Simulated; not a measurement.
Ga₂AsP

Input

```
crystal:
  lattice:
    - [-1.965109438, -3.4036693891, 0.0]
    - [1.965109438, -3.4036693891, 0.0]
    - [0.0, 0.0, 19.7517946175]
  atoms:
    - { symbol: Ga, position: [1.0, 1.0, 0.5876923857] }
    - { symbol: Ga, position: [0.3333333333, 0.3333333333, 0.9125876672] }
    - { symbol: Ga, position: [0.6666666667, 0.6666666667, 0.2627971042] }
    - { symbol: Ga, position: [1.0, 1.0, 0.1051598694] }
    - { symbol: Ga, position: [0.3333333333, 0.3333333333, 0.4300551509] }
    - { symbol: Ga, position: [0.6666666667, 0.6666666667, 0.7549504325] }
    - { symbol: P, position: [1.0, 1.0, 0.2245868979] }
    - { symbol: P, position: [0.3333333333, 0.3333333333, 0.5494821794] }
    - { symbol: P, position: [0.6666666667, 0.6666666667, 0.8743774609] }
    - { symbol: As, position: [1.0, 1.0, 0.711845695] }
    - { symbol: As, position: [0.3333333333, 0.3333333333, 0.062055132] }
    - { symbol: As, position: [0.6666666667, 0.6666666667, 0.3869504135] }
basis:
  ecutwfc: 420
kpoints:
  mp_grid: { grid: [8, 8, 2] }
hamiltonian:
  xc: pbesol
scf:
  occupations: { method: gaussian, width: 0.05 }
output:
  forces: true
  stress: true
  eigenvalues: true
  write_density: true
  write_potential: true
  elf: true
  volumetric_format: npy
```

Run with:

```sh
dft run input.yaml --threads 2 --pin off --max-ram 5120MiB --backend cpu --events-out ev --progress --plain --runs-dir out
```

Below, planes, directions and counts refer to the conventional cell (a = 3.93 Å, b = 3.93 Å, c = 19.75 Å, α = 90.00°, β = 90.00°, γ = 120.00°).

Space group P3m1; a cell that goes back to a database of computed crystals (as listed there, or changed since), not necessarily the ambient phase; not relaxed (largest force 1.2 eV/Å).

Method: DFT PBEsol, scalar-relativistic, plane waves, PAW.

In a PAW calculation such maps are meaningful between the atoms, not at the nuclei.

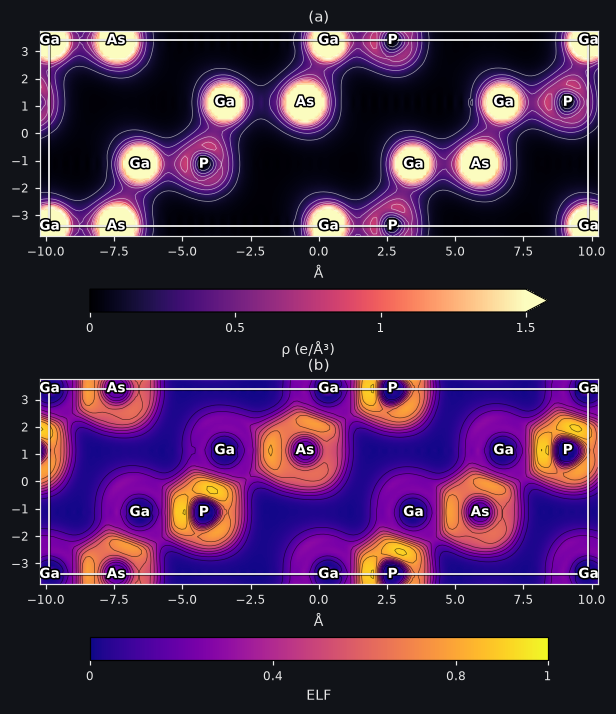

Figure 1. (a) valence electron density; (b) electron localisation function on the (110) plane of the conventional cell.

**Interpret the plot.**

The section cuts through Ga, P and As sites. Ga–P (2.36 Å): ρ at the midpoint is about 0.54 e/Å³; the ELF peaks at about 0.90 in the valence shell of P, 0.7 Å from its nucleus, and is about 0.75 at the midpoint. Ga–As (2.42 Å): ρ is about 0.52 e/Å³ halfway; the ELF peaks at about 0.80 between the atoms; a covalent bond. The density dies away to nearly zero in the voids.

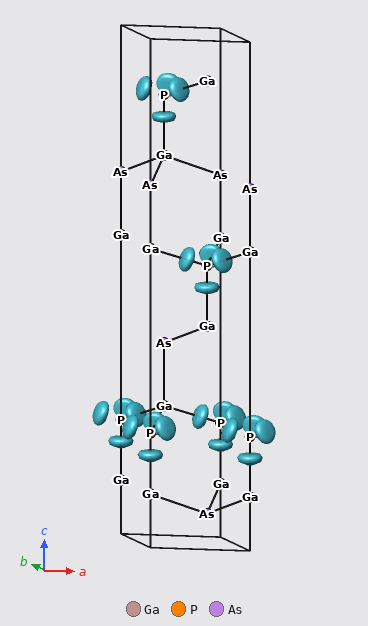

Figure 2. Isosurface of the electron localisation function at 0.85 (cyan), seen slightly off an axis. Core shells and regions of very low density are left out. Sticks mark near contacts.

**Describe the localisation domains.**

The ELF exceeds this value in twelve lobes of the valence shell of P pointing towards Ga (polar bonds), counted in one cell of 12 atoms. Any copies at cell faces, edges or corners count once.

**Does the calculation make it a metal, or give it a gap?**

It is gapped, with a Kohn–Sham gap of 0.42 eV at the computed k-points (the band edges may lie off the mesh, which would make the gap smaller).

Run time: the PBEsol single point behind this (12 atoms in its input) needed 39 s (wall time) on 2 threads of Arm Neoverse V1, with a peak memory of 0.72 GiB. The host was shared, and the program was a development build.
